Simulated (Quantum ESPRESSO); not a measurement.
# A series of single points on ZnNi

System: ZnNi (P4/mmm, 2 atoms in the cell).
Method: Kohn-Sham DFT of a periodic cell, PBE, SSSP 1.3 efficiency PBE, spin-polarised (Quantum ESPRESSO 7.5).

The 7 runs differ only in the geometry, by an even scaling of the cell at fixed fractional positions. The structure derives from an entry of the Crystallography Open Database.

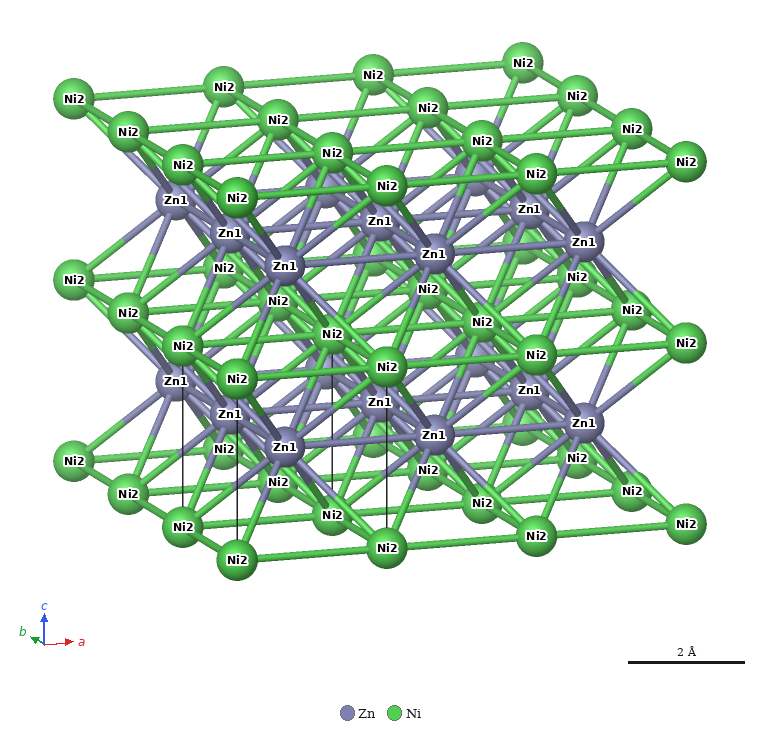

Figure 1. The structure of run 4 (ball-and-stick view of the cell of the calculation, repeated 3 × 3 × 2, seen slightly off an axis; atoms are numbered from 1 in the order of the input).

### Input of run 4
```
&CONTROL
  calculation = 'scf'
  prefix = 'pwscf'
  outdir = './tmp'
  pseudo_dir = './pseudo'
  tprnfor = .true.
  tstress = .true.
  disk_io = 'nowf'
/
&SYSTEM
  ibrav = 0
  nat = 2
  ntyp = 2
  ecutwfc = 55
  ecutrho = 440
  nbnd = 30
  occupations = 'smearing'
  smearing = 'fd'
  degauss = 0.00367493
  nspin = 2
  starting_magnetization(1) = 0
  starting_magnetization(2) = 0.0556
/
&ELECTRONS
  conv_thr = 4d-10
  electron_maxstep = 120
  mixing_beta = 0.3
/
ATOMIC_SPECIES
Zn    65.3800 Zn_pbe_v1.uspp.F.UPF
Ni    58.6934 ni_pbe_v1.4.uspp.F.UPF
CELL_PARAMETERS angstrom
   2.7541809127    0.0000000000    0.0000000000
   0.0000000000    2.7541809127    0.0000000000
   0.0000000000    0.0000000000    3.2140000000
ATOMIC_POSITIONS crystal
Zn     0.5000000000    0.5000000000    0.5000000000
Ni     0.0000000000    0.0000000000    0.0000000000
K_POINTS automatic
10 10 8 0 0 0
```

Command:
```bash
OMP_NUM_THREADS=1 mpirun -n 2 pw.x -nk 2 -in pw.in > pw.out
```

Run 5 differs from it as follows:
```diff
-   2.7541809127    0.0000000000    0.0000000000
-   0.0000000000    2.7541809127    0.0000000000
-   0.0000000000    0.0000000000    3.2140000000
+   2.7724210530    0.0000000000    0.0000000000
+   0.0000000000    2.7724210530    0.0000000000
+   0.0000000000    0.0000000000    3.2352853885
```

### Results, with one run withheld

```csv
run,volume per atom (Å³),"free energy per atom, from the lowest run given (meV)",pressure (GPa)
1,11.459,16.14,8.65
2,11.702,5.48,4.84
3,11.946,0.32,1.47
4,12.190,0.00,−1.57
5,12.434,?,?
6,12.678,11.85,−6.56
7,12.921,23.09,−8.67
```

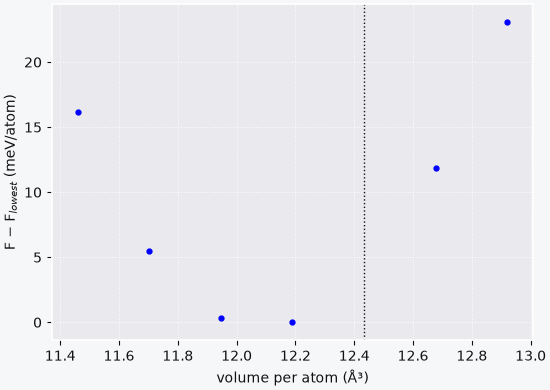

Figure 2. Free energy per atom of the runs given; the dotted line marks run 5.

What should run 5 give?

A cubic polynomial in V^(−2/3) (the Birch–Murnaghan form), fitted to the 6 runs given, misses them by at most 0.02 meV per atom. With x = V^(−2/3) − 0.18941 Å⁻², it reads F = −0.34866 − 343.82 x + 3.4728e+05 x² + 8.1645e+05 x³ (meV per atom). At run 5 it gives 4.01 meV per atom, and the run itself gives 4.01. The slope of the fit gives a pressure −dF/dV of −3.95 GPa there, and the run prints −4.17 GPa. The two needn't agree exactly: the fit is approximate, and the printed stress carries an error of its own. The fit has its minimum at 12.084 Å³ per atom, where V d²F/dV² gives 148 GPa. Cell shape and fractional positions are held, so this is the stiffness under even scaling; the relaxed bulk modulus wasn't computed.

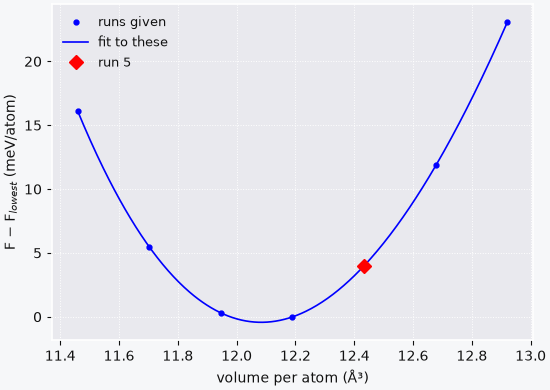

Figure 3. The fit and the withheld run.

### Some lines of the output (run 5)
```
[...]
     total energy              =    -804.86848336 Ry
     total energy              =    -804.86974097 Ry
     total energy              =    -804.86957825 Ry
     total energy              =    -804.87079585 Ry
     total energy              =    -804.87073475 Ry
     total energy              =    -804.87081102 Ry
     total energy              =    -804.87081661 Ry
     total energy              =    -804.87081699 Ry
     total energy              =    -804.87081709 Ry
     the Fermi energy is    15.8971 ev
!    total energy              =    -804.87081709 Ry
     The total energy is F=E-TS. E is the sum of the following terms:
     Computing stress (Cartesian axis) and pressure
          total   stress  (Ry/bohr**3)                   (kbar)     P=      -41.66
```

Run times: 7 timed runs behind this (PBE single point; inputs of 2 atoms) needed 45 to 52 s of wall time each (median 49 s), on 2 MPI ranks of Intel Xeon Platinum 8488C (Sapphire Rapids). The hosts were shared with other jobs.
